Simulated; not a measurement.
System: NaHF₂, space group R-3m (No. 166).

The given structure:
```
CELL_PARAMETERS angstrom
1.72845 0.99792 4.63887
-1.72845 0.99792 4.63887
0.00000 -1.99584 4.63887
ATOMIC_POSITIONS crystal
Na 0.00000 0.00000 0.00000
H 0.50000 0.50000 0.50000
F 0.41000 0.41000 0.41000
F 0.59000 0.59000 0.59000
```

How it was computed, with an electronic-structure code: one atom of a crystal moved over a plane, all else fixed, by plane-wave density functional theory with PAW datasets, free energies less that of the undisturbed cell. Level: r2SCAN, no spin polarisation.

| setting | value |
| --- | --- |
| wave cutoff | 500 eV |
| k mesh | 12×12×12 |
| occupations | Gaussian |
| smearing width | 0.05 eV |
| k shift | (0, 0, 0) (mesh steps) |
| start | as given |
| moved atom | 1 |
| direction 1 | (1, 0, 0) (Cartesian unit vector) |
| direction 2 | (0, 1, 0) (Cartesian unit vector) |

Describe the result: the map of the energy change over displacement d2 and displacement d1. The grid: displacement d2 −0.6, −0.3, 0, 0.3, 0.6 Å; displacement d1 −0.6, −0.3, 0, 0.3, 0.6 Å.

At the origin the energy is lower than all eight neighbouring grid points, so a minimum lies at or close to the given structure. The energy change is least, 0.00 eV/cell, at displacement d2 of 0 Å and displacement d1 of 0 Å, and largest, 2.30 eV/cell, at displacement d2 of −0.6 Å and displacement d1 of −0.6 Å (and at equivalent points).

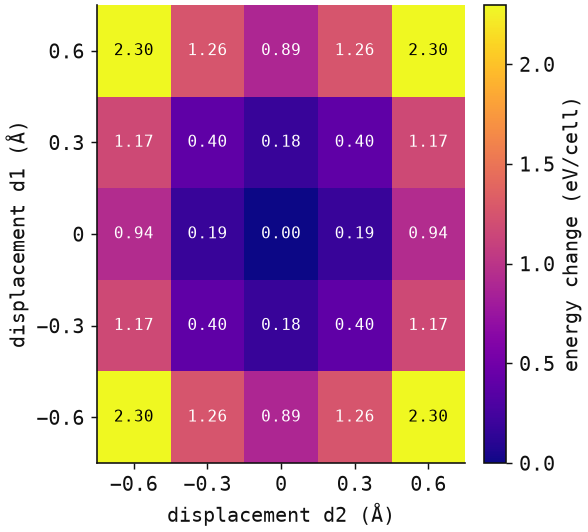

Caveats: reference crystal is not relaxed.

Timing: 9 of the runs behind this (r2SCAN single point; inputs of 4 atoms) took 19 s to 2.6 min of wall time each (median 82 s), on one thread of Arm Neoverse V1. Launch command: `dft run input.yaml --threads 1 --pin off --max-ram 2560MiB --backend cpu --events-out ev --progress --plain --runs-dir out`. The hosts were shared, so the times are rough. The program was a development build.
